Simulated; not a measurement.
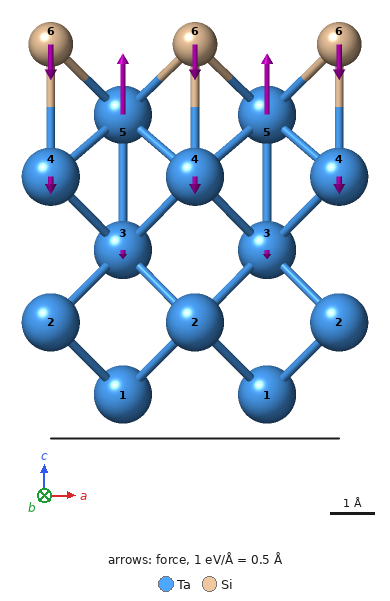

Starting geometry of a slab of composition Ta$_{5}$Si (cut from the Im-3m phase) with the computed forces as purple arrows. A ball-and-stick model of the 2 × 2 repeat of the cell, outlined in the plane, without the vacuum, seen along the b axis.

Case: Si put over a Ta atom of a lower plane. The slab is the (1 0 0) face of Ta with Si on it. 2 atoms are held fixed.

Level of theory: DFT PBEsol, scalar-relativistic, plane waves, PAW. (plane-wave cutoff 420 eV; k-point mesh 9 × 9 × 1; occupations gaussian; smearing width 0.1 eV; no spin polarisation; dipole correction; atoms relaxed in a fixed cell; force threshold 0.03 eV/Å; at most 70 steps)

Q: Is this structure relaxed? If not, where do the atoms go?

A: It isn't relaxed: the largest force vector, on Ta5, is 2.80 eV/Å. The atoms end up moving mostly along the starting forces (cosine between the two patterns 0.89). The atom that moves furthest is Si6 (0.33 Å along the normal (−c)). By element the largest moves are Si 0.33 Å, Ta 0.22 Å. The cell doesn't change. Near-neighbour distances that change, for instance: Ta4–Si6 3.010 → 2.734 Å, Ta5–Si6 2.818 → 2.548 Å, Ta3–Ta5 3.077 → 3.329 Å, Ta4–Ta5 2.715 → 2.864 Å. Bond angles that change, for instance: Ta5–Si6–Ta5 110.8° → 131.1°, Ta4–Si6–Ta5 55.4° → 65.5°, Ta5–Si6–Ta5 71.2° → 80.1°. Over 4 accepted moves (5 points after the start) the energy falls by 0.658 eV per cell of the calculation. The largest force component left free by the constraints goes from 2.8 to 0.016 eV/Å. 1 step only repeated the SCF at the same geometry.

Limits of the set-up: the periodic images lie only 3.3 Å apart, so the values are limited by the cell's size.

Time and hardware: the PBEsol relaxation behind this (6 atoms in its input) needed 1.7 min of wall time on one thread of Arm Neoverse V2, with a peak memory of 0.49 GiB. Command: `dft run input.yaml --threads 1 --pin off --max-ram 2560MiB --backend cpu --events-out ev --progress --plain --runs-dir out`. The host was shared with other jobs. The program was a development build.
